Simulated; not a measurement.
**What a change does: single-point calculation on Li2CuO2**

System: Li2CuO2 (Immm, 5 atoms in the cell).
Method of the first run: DFT PBE+U, scalar-relativistic, plane waves, PAW, Ueff = 6 eV on Cu atom 3 d, spin-polarised.

The structure derives from an entry of the Crystallography Open Database. Text and figures count atoms from 1; the logs count them from 0 in places.

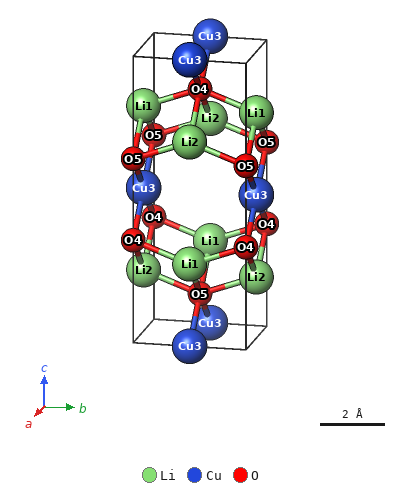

Figure 1. The input geometry (ball-and-stick view of the cell 2 times as large as that of the calculation, set on its symmetry axes, seen slightly off an axis; atoms are numbered from 1 in the order of the input). Near neighbours in the crystal (not all of them lie inside the picture): Li has 4 O at 1.94 to 1.97 Å; Cu has 4 O at 1.96 Å; O has 2 Cu at 1.96 Å and 4 Li at 1.94 to 1.97 Å.

## Input file, the first run
```yaml
crystal:
  lattice:
    - [-1.43011015, 1.82724019, 4.6887005]
    - [1.43011015, -1.82724019, 4.6887005]
    - [1.43011015, 1.82724019, -4.6887005]
  atoms:
    - { symbol: Li, position: [0.7869, 0.2869, 0.5] }
    - { symbol: Li, position: [0.2131, 0.7131, 0.5] }
    - { symbol: Cu, position: [0.5, 0.0, 0.5], spin: 1.0 }
    - { symbol: O, position: [0.3577, 0.3577, 0.0] }
    - { symbol: O, position: [0.6423, 0.6423, 0.0] }
basis:
  ecutwfc: 420
  ecutrho_ratio: 4
kpoints:
  mp_grid: { grid: [8, 8, 8] }
hamiltonian:
  xc: pbe
  hubbard:
    sites:
      - { site: 2, l: d, u_eff: 6.0, starting_ns: [{ spin: up, occupation_matrix: s2up }, { spin: down, occupation_matrix: s2down }] }
    occupation_matrices:
      s2up:
        matrix:
          - [0.97, 0.0, 0.0, 0.0, 0.0]
          - [0.0, 0.97, 0.0, 0.0, 0.0]
          - [0.0, 0.0, 0.97, 0.0, 0.0]
          - [0.0, 0.0, 0.0, 0.97, 0.0]
          - [0.0, 0.0, 0.0, 0.0, 0.97]
      s2down:
        matrix:
          - [0.97, 0.0, 0.0, 0.0, 0.0]
          - [0.0, 0.02, 0.0, 0.0, 0.0]
          - [0.0, 0.0, 0.97, 0.0, 0.0]
          - [0.0, 0.0, 0.0, 0.97, 0.0]
          - [0.0, 0.0, 0.0, 0.0, 0.97]
    ns_hold: until_converged
scf:
  occupations: { method: gaussian, width: 0.05 }
  lower_state_search: "off"
  max_iter: 150
output:
  forces: true
  stress: true
  eigenvalues: true
  populations: true
  hubbard: { sites: [{ site: 2, l: d }] }
magnetization:
  spin_polarized: true
```

Command:
```bash
dft run input.yaml --threads 4 --pin off --max-ram 6144MiB --backend cpu --events-out ev --progress --plain --runs-dir out
```

Hardware: 4 threads of Arm Neoverse V1, 24 GiB of memory available, shared host.

## Output, shortened to warnings, some set-up lines, iterations and results (the first run)
```
Basis set: ecut = 420 eV, 949 PW (Γ), FFT grids on a1+a3, a2+a3, a3, exchange–correlation on 50×40×72 points (8 copies of the dense FFT grid, shifted against one another)
Symmetry: 8 space group operations
k-points: 95 of 512
Initial density: superposition of atomic densities (chi_scale 0.1, normalization cell, long waves kept (reshape's long-wave potential 0.11 eV rms))
[...]
SCF iter   1: F=—  HF=-8170.419397 eV  |F-HF|=—  |Δ(HF+E_count)|=         —  Δρ=4.79e-2 (↑2.96e-2 ↓4.79e-2)  dr2=2.70e0  dr2_m=2.16e-1  M=1.000 μB ∫|m|=1.036 μB  β_m=0.30  …
SCF iter   2: F=—  HF=-8169.857746 eV  |F-HF|=—  |Δ(HF+E_count)|=   5.62e-1  Δρ=3.48e-2 (↑1.52e-2 ↓3.48e-2)  dr2=5.14e-1  dr2_m=1.22e-1  M=1.000 μB ∫|m|=1.037 μB  β_m=0.30  …
SCF iter   3: F=—  HF=-8169.894493 eV  |F-HF|=—  |Δ(HF+E_count)|=   3.67e-2  Δρ=1.88e-2 (↑1.14e-2 ↓1.88e-2)  dr2=1.27e-1  dr2_m=5.68e-2  M=1.000 μB ∫|m|=1.045 μB  β_m=0.30  …
SCF iter   4: F=—  HF=-8169.973216 eV  |F-HF|=—  |Δ(HF+E_count)|=   7.87e-2  Δρ=1.26e-2 (↑7.04e-3 ↓1.26e-2)  dr2=2.85e-2  dr2_m=3.16e-2  M=1.000 μB ∫|m|=1.049 μB  β_m=0.30  …
SCF iter   5: F=—  HF=-8170.028200 eV  |F-HF|=—  |Δ(HF+E_count)|=   5.50e-2  Δρ=6.48e-3 (↑6.33e-3 ↓6.48e-3)  dr2=8.99e-3  dr2_m=1.51e-2  M=1.000 μB ∫|m|=1.055 μB  β_m=1.00  …
[... 20 lines ...]
SCF iter  26: F=—  HF=-8170.401056 eV  |F-HF|=—  |Δ(HF+E_count)|=   1.21e-5  Δρ=1.15e-4 (↑6.51e-5 ↓1.15e-4)  dr2=4.53e-6  dr2_m=2.25e-6  M=1.000 μB ∫|m|=1.087 μB  β_m=0.55  …
SCF iter  27: F=—  HF=-8170.401058 eV  |F-HF|=—  |Δ(HF+E_count)|=   1.41e-6  Δρ=6.65e-5 (↑3.07e-5 ↓6.65e-5)  dr2=1.10e-6  dr2_m=7.30e-7  M=1.000 μB ∫|m|=1.087 μB  β_m=0.60  …
SCF iter  28: F=-8170.401059 eV  HF=-8170.401059 eV  |F-HF|=1.09e-8  |Δ(HF+E_count)|=   7.63e-7  Δρ=1.02e-5 (↑8.22e-6 ↓1.02e-5)  dr2=2.08e-8  dr2_m=3.14e-8  M=1.000 μB …
SCF iter  29: F=-8170.401059 eV  HF=-8170.401059 eV  |F-HF|=2.06e-10  |Δ(HF+E_count)|=   3.20e-8  Δρ=1.20e-6 (↑1.20e-6 ↓1.20e-6)  dr2=7.49e-10  dr2_m=3.72e-10  M=1.000 μB …
SCF 1 converged in 29 iterations: F = -8170.401059 eV  dr2 = 7.49e-10
SCF converged after 29 iterations
Magnetization: 1.0000 μB (19.0000 up, 18.0000 down)
Absolute magnetization: 1.0733 μB (∫|ρ↑−ρ↓|, with the PAW one-centre terms)
Spin contamination: 0.0014 ħ² per cell (⟨S²⟩ above its minimum at these occupations)
Per-site moments (μB) at R_I (Å): [(0.004983279942315537, 0.8019488519792282), (0.004983279942315553, 0.8019488519792279), (0.6103214064860512, 0.8068408799758963), (0.17454672925159798, 0.8019488519792282), (0.17454672925159803, 0.8019488519792279)]
Free energy (F): -8170.401059 eV
Harris-Foulkes:  -8170.401059 eV  (|F-HF|=2.06e-10)
Internal energy: -8170.401059 eV  (E = F + TS)
E sigma→0 (E₀):  -8170.401059 eV
Fermi energy:    7.117880 eV
--- Per-component energies (eV) ---
  E_band       = -726.052226
  E_kinetic    = 694.696360
  E_local      = -6642.100521  (includes V_loc(G=0)·N_el)
  E_nonlocal   = 418.767791
  E_hartree    = 2851.903259
  E_xc         = -259.611124
  E_vxc        = -332.836679  (∫ρ·V_xc dr)
  E_hubbard    = 0.916447  (on-site DFT+U / exact-exchange correction)
  E_vhub       = -26.284654  (the Hubbard potential's part of the band-sum identity)
  E_paw        = -2018.044909  (= ΣΔE_a)
  E_vpaw       = -542.108332  (= ΣTr[D̂ρ^β])
  E_aug_tail   = 0.005222  (compensation charges beyond the density's cutoff)
  E_ewald      = -3216.933584
  E_smearing   = -0.000000  (= −TS)
  E_closure    = -0.000000  (closes the sum)
  Σ components = -8170.401059   (vs F -8170.401059, Δ=0.00e0)
--- Specified on-site occupations, and those of the state reported ---
  electrons in the specified blocks: 8.7500 specified, 9.3725 found
  site 2 (l=d) ↓: largest change of an orbital's occupation 0.4135; electrons 3.9000 specified, 4.4045 found; spectral distance 0.4165
  site 2 (l=d) ↑: largest change of an orbital's occupation 0.0290; electrons 4.8500 specified, 4.9680 found; spectral distance 0.0556
--- Forces (eV/Å), atoms counted from 1 ---
  atom   1  Li    -0.00000000     0.00000000     0.06996727
  atom   2  Li     0.00000000     0.00000000    -0.06996727
  atom   3  Cu     0.00000000     0.00000000     0.00000000
  atom   4  O     -0.00000000     0.00000000    -0.45129916
  atom   5  O      0.00000000     0.00000000     0.45129916
  max |Σ_I F_I| component: 1.11e-16 eV/Å
--- Stress (GPa, compression-positive) ---
        6.020152      -0.000000       0.000000
       -0.000000       1.542343      -0.000000
        0.000000      -0.000000       4.144329
  P = ⅓ Tr σ = 3.9023 GPa (39.023 kbar)
Occupation matrices written to [file]
--- Löwdin populations: 5 sites ---
  site symbol       q [e]    m [muB]
     0     Li      2.2842    -0.0001
     1     Li      2.2842    -0.0001
     2     Cu     17.9452     0.5412
     3      O      7.1130     0.2257
[...]
```

The input of the second run differs as follows (lines with − go, lines with + come):
```diff
-          - [0.97, 0.0, 0.0, 0.0, 0.0]
-          - [0.0, 0.02, 0.0, 0.0, 0.0]
-          - [0.0, 0.0, 0.97, 0.0, 0.0]
+          - [0.73413, 0.0, -0.41042, 0.0, 0.0]
+          - [0.0, 0.97, 0.0, 0.0, 0.0]
+          - [-0.41042, 0.0, 0.25587, 0.0, 0.0]
-    ns_hold: until_converged
+    ns_hold: { iters: 12 }
```

How does the second run compare with the first run?

Both reach the same energy, so the change doesn't alter the result. The irreducible k-points go from 95 to 150. On the same kind of shared host the second run took about 5.9 times as long.

## Output, shortened to warnings, some set-up lines, iterations and results (the second run)
```
Warning: crystal.symmetry: narrowed to the stabiliser of the occupation matrices — unitary ops 8 → 4; lowered by the specified shell (site 2, l: d); largest admitted image defect 8.9e-16, smallest excluded 8.2e-1 — at a splitting's scale: the group the occupation matrices' own texture admits
WARN: hamiltonian.hubbard: on 1 of 2 specified blocks the occupation matrix of this SCF's result fails the test of the specified filling. At site 2 ↓ (sites count from 0 in the list of atoms of the cell that this SCF solves) the least filled combination of the orbitals specified full has occupation 0.434, and the fullest combination of the orbitals specified empty has occupation 0.998; the …
Basis set: ecut = 420 eV, 949 PW (Γ), FFT grids on a1+a3, a2+a3, a3, exchange–correlation on 50×40×72 points (8 copies of the dense FFT grid, shifted against one another)
Symmetry: 4 space group operations
k-points: 150 of 512
Initial density: superposition of atomic densities (chi_scale 0.1, normalization cell, long waves kept (reshape's long-wave potential 0.11 eV rms))
[...]
SCF iter   1: F=—  HF=-8168.968299 eV  |F-HF|=—  |Δ(HF+E_count)|=         —  Δρ=5.43e-2 (↑2.96e-2 ↓5.43e-2)  dr2=3.87e0  dr2_m=2.51e-1  M=1.000 μB ∫|m|=1.019 μB  β_m=1.00  …
SCF iter   2: F=—  HF=-8168.097804 eV  |F-HF|=—  |Δ(HF+E_count)|=   8.70e-1  Δρ=5.67e-2 (↑2.48e-2 ↓5.67e-2)  dr2=1.22e0  dr2_m=3.28e-1  M=0.777 μB ∫|m|=0.798 μB  β_m=0.30  …
SCF iter   3: F=—  HF=-8168.142647 eV  |F-HF|=—  |Δ(HF+E_count)|=   4.48e-2  Δρ=2.70e-2 (↑1.71e-2 ↓2.70e-2)  dr2=1.01e0  dr2_m=2.13e-2  M=1.000 μB ∫|m|=1.029 μB  β_m=1.00  …
SCF iter   4: F=—  HF=-8168.055507 eV  |F-HF|=—  |Δ(HF+E_count)|=   8.71e-2  Δρ=1.51e-2 (↑1.51e-2 ↓1.36e-2)  dr2=7.81e-2  dr2_m=5.98e-2  M=0.915 μB ∫|m|=0.940 μB  β_m=0.30  …
SCF iter   5: F=—  HF=-8168.126467 eV  |F-HF|=—  |Δ(HF+E_count)|=   7.10e-2  Δρ=9.26e-3 (↑9.26e-3 ↓4.09e-3)  dr2=6.80e-2  dr2_m=3.89e-3  M=0.982 μB ∫|m|=1.006 μB  β_m=1.00  …
[... 46 lines ...]
SCF iter  52: F=—  HF=-8170.401066 eV  |F-HF|=—  |Δ(HF+E_count)|=   3.20e-4  Δρ=1.21e-4 (↑8.16e-5 ↓1.21e-4)  dr2=7.03e-6  dr2_m=1.68e-6  M=1.000 μB ∫|m|=1.086 μB  …
SCF iter  53: F=—  HF=-8170.401059 eV  |F-HF|=—  |Δ(HF+E_count)|=   7.03e-6  Δρ=2.66e-5 (↑2.66e-5 ↓2.06e-5)  dr2=4.27e-7  dr2_m=2.49e-8  M=1.000 μB ∫|m|=1.086 μB  …
SCF iter  54: F=-8170.401059 eV  HF=-8170.401059 eV  |F-HF|=1.60e-8  |Δ(HF+E_count)|=   1.83e-7  Δρ=3.93e-6 (↑3.54e-6 ↓3.93e-6)  dr2=1.30e-8  dr2_m=5.77e-10  M=1.000 μB …
SCF iter  55: F=-8170.401059 eV  HF=-8170.401059 eV  |F-HF|=1.61e-8  |Δ(HF+E_count)|=  9.09e-13  Δρ=3.93e-6 (↑3.54e-6 ↓3.93e-6)  dr2=1.31e-8  dr2_m=5.77e-10  M=1.000 μB …
SCF 1 converged in 55 iterations: F = -8170.401059 eV  dr2 = 1.31e-8
SCF converged after 55 iterations
Magnetization: 1.0000 μB (19.0000 up, 18.0000 down)
Absolute magnetization: 1.0733 μB (∫|ρ↑−ρ↓|, with the PAW one-centre terms)
Spin contamination: 0.0014 ħ² per cell (⟨S²⟩ above its minimum at these occupations)
Per-site moments (μB) at R_I (Å): [(0.0049829186975001785, 0.8019488519792282), (0.004982918697500217, 0.8019488519792279), (0.6103276317782992, 0.8068408799758963), (0.1745425951347372, 0.8019488519792282), (0.17454259513473722, 0.8019488519792279)]
Free energy (F): -8170.401059 eV
Harris-Foulkes:  -8170.401059 eV  (|F-HF|=1.61e-8)
Internal energy: -8170.401059 eV  (E = F + TS)
E sigma→0 (E₀):  -8170.401059 eV
Fermi energy:    7.117973 eV
--- Per-component energies (eV) ---
  E_band       = -726.049880
  E_kinetic    = 694.695794
  E_local      = -6642.091803  (includes V_loc(G=0)·N_el)
  E_nonlocal   = 418.766724
  E_hartree    = 2851.896242
  E_xc         = -259.611217
  E_vxc        = -332.836816  (∫ρ·V_xc dr)
  E_hubbard    = 0.916447  (on-site DFT+U / exact-exchange correction)
  E_vhub       = -26.284599  (the Hubbard potential's part of the band-sum identity)
  E_paw        = -2018.044883  (= ΣΔE_a)
  E_vpaw       = -542.106921  (= ΣTr[D̂ρ^β])
  E_aug_tail   = 0.005222  (compensation charges beyond the density's cutoff)
  E_ewald      = -3216.933584
  E_smearing   = -0.000000  (= −TS)
  E_closure    = 0.000000  (closes the sum)
  Σ components = -8170.401059   (vs F -8170.401059, Δ=0.00e0)
--- Specified on-site occupations, and those of the state reported ---
  electrons in the specified blocks: 8.7500 specified, 9.3725 found
  site 2 (l=d) ↓: largest change of an orbital's occupation 0.9780; electrons 3.9000 specified, 4.4045 found; spectral distance 0.4165
  site 2 (l=d) ↑: largest change of an orbital's occupation 0.0290; electrons 4.8500 specified, 4.9680 found; spectral distance 0.0556
--- Forces (eV/Å), atoms counted from 1 ---
  atom   1  Li    -0.00000000    -0.00001766     0.06997267
  atom   2  Li     0.00000000     0.00001766    -0.06997267
  atom   3  Cu     0.00000000     0.00000000     0.00000000
  atom   4  O     -0.00000000    -0.00002966    -0.45132161
  atom   5  O      0.00000000     0.00002966     0.45132161
  max |Σ_I F_I| component: 6.94e-29 eV/Å
--- Stress (GPa, compression-positive) ---
        6.020542       0.000000       0.000000
        0.000000       1.542431       0.000054
        0.000000      -0.000006       4.144603
  P = ⅓ Tr σ = 3.9025 GPa (39.025 kbar)
Occupation matrices written to [file]
--- Löwdin populations: 5 sites ---
  site symbol       q [e]    m [muB]
     0     Li      2.2842    -0.0001
     1     Li      2.2842    -0.0001
     2     Cu     17.9451     0.5412
     3      O      7.1130     0.2257
[...]
```

## The two runs side by side

| quantity | the first run | the second run |
| --- | --- | --- |
| outcome | converged | converged |
| free energy per atom (eV) | −1634.0802 | −1634.0802 |
| gap on the mesh (eV) | 0.96 | 0.96 |
| net moment of the cell (μB) | 1.00 | 1.00 |
| absolute moment of the cell (μB) | 1.07 | 1.07 |
| pressure (GPa) | 3.90 | 3.90 |
| largest force (eV/Å) | 0.451 | 0.451 |
| irreducible k-points | 95 | 150 |
| plane waves at Γ | 949 | 949 |
| wall time (shared host) | 12 s | 70 s |

For the second run: Warnings: the typed occupations were not kept; the occupation matrices lower the symmetry.
